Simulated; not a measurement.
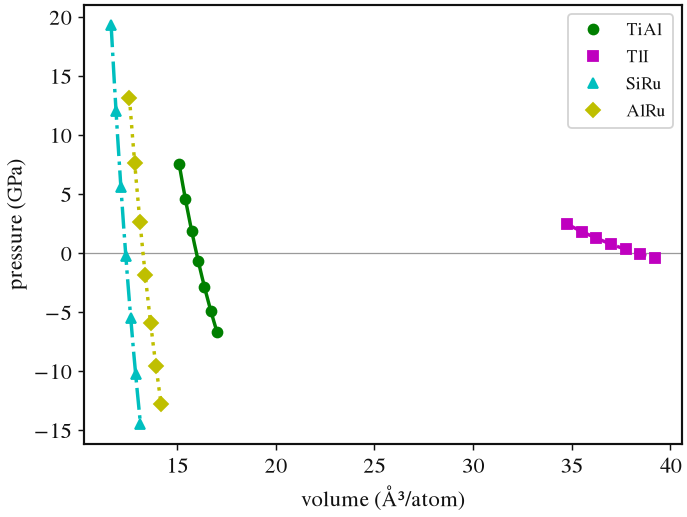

Figure. Pressure against volume, with one curve for each compound, for AlRu, SiRu, TiAl and TlI (all in space group Pm-3m (No. 221)).

Settings that differ: TiAl: k mesh 8×8×8; TlI: k mesh 6×6×6; SiRu: k mesh 9×9×9; AlRu: k mesh 9×9×9.

The fitted equilibrium volumes, smallest first, are SiRu 12.387, AlRu 13.269, TiAl 15.976, TlI 38.253 Å³/atom. The fitted bulk moduli, smallest first, are TlI 20.1, TiAl 119.7, AlRu 220.7, SiRu 277.2 GPa. For TiAl, the pressure falls from 7.53 GPa at volume 15.10 Å³/atom to −6.75 GPa at 17.03 Å³/atom, and changes sign near 15.98 Å³/atom. For TlI, the pressure falls from 2.43 GPa at volume 34.77 Å³/atom to −0.46 GPa at 39.21 Å³/atom, and changes sign near 38.27 Å³/atom. For SiRu, the pressure falls from 19.27 GPa at volume 11.66 Å³/atom to −14.49 GPa at 13.14 Å³/atom, and changes sign near 12.39 Å³/atom.

Calculation: all-electron LAPW DFT, no spin polarisation; energies at scaled volumes of the given cell, shape and fractions fixed, counted from the fit's minimum, third-order Birch-Murnaghan fit. Level: r2SCAN.

- occupations: Fermi–Dirac
- smearing width: 0.05 eV
- potentials: all electron LAPW, scalar relativistic

Limits of the calculation: spin-orbit coupling left out, heavy elements (TlI).

Cost: 4 timed runs behind this (r2SCAN equation of state; inputs of 2 atoms) took 43 s to 2.4 min of wall time each, on one thread of Intel Xeon Platinum 8488C (Sapphire Rapids) or Intel Xeon at 2.5 GHz (Skylake/Cascade Lake). The hosts were shared with other jobs. The program was a development build.
